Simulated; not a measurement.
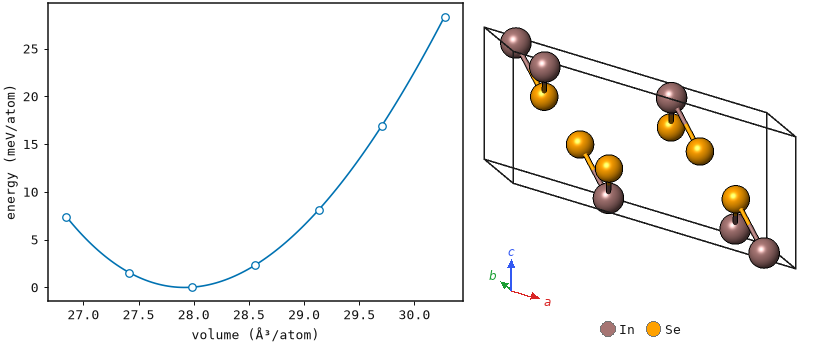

The figure shows the energy against volume for InSe, space group C2/m (No. 12). The conventional cell is drawn beside the plot.

Cell as given: a = 6.178 Å, b = 6.178 Å, c = 5.073 Å, α = 108.68°, β = 108.68°, γ = 38.85°; 4 atoms.

Method: all-electron LAPW DFT, no spin polarisation; energies at scaled volumes of the given cell, shape and fractions fixed, counted from the fit's minimum, third-order Birch-Murnaghan fit. Level: PBEsol.

| setting | value |
| --- | --- |
| k mesh | 7×7×6 |
| occupations | Fermi–Dirac |
| smearing width | 0.05 eV |
| potentials | all electron LAPW, scalar relativistic |
| program settings | basis error eV/atom 0.002 |

This calculation gives: equilibrium volume 27.92 Å³/atom and bulk modulus 53.5 GPa.

Now the level changes from PBEsol to LDA. What happens?

The equilibrium volume falls from 27.92 to 27.05 Å³/atom (−3.1 %) and the bulk modulus rises from 53.5 to 58.5 GPa (+9.3 %).

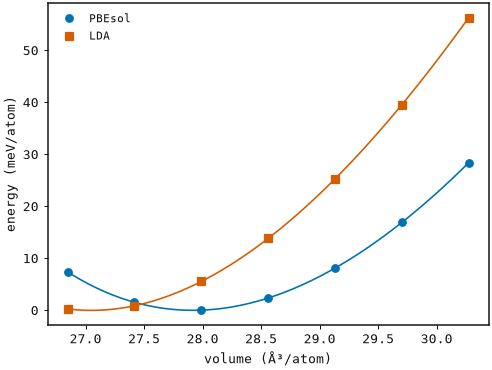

The two results together.

For both, limits of the calculation: the atomic fractions, and in a volume scan the shape, are frozen while scaling, which makes layered, chain and framework solids too stiff.

V0 and the bulk modulus come from third-order Birch–Murnaghan fits.

Wall times with 4 atoms in the input: LDA equation of state, 4 min on 2 threads of Intel Xeon Platinum 8488C (Sapphire Rapids); PBEsol equation of state, 7.6 min on 2 threads of Arm Neoverse V1. This isn't a like-for-like benchmark. The hosts were shared, so the times are rough. The program was a development build.
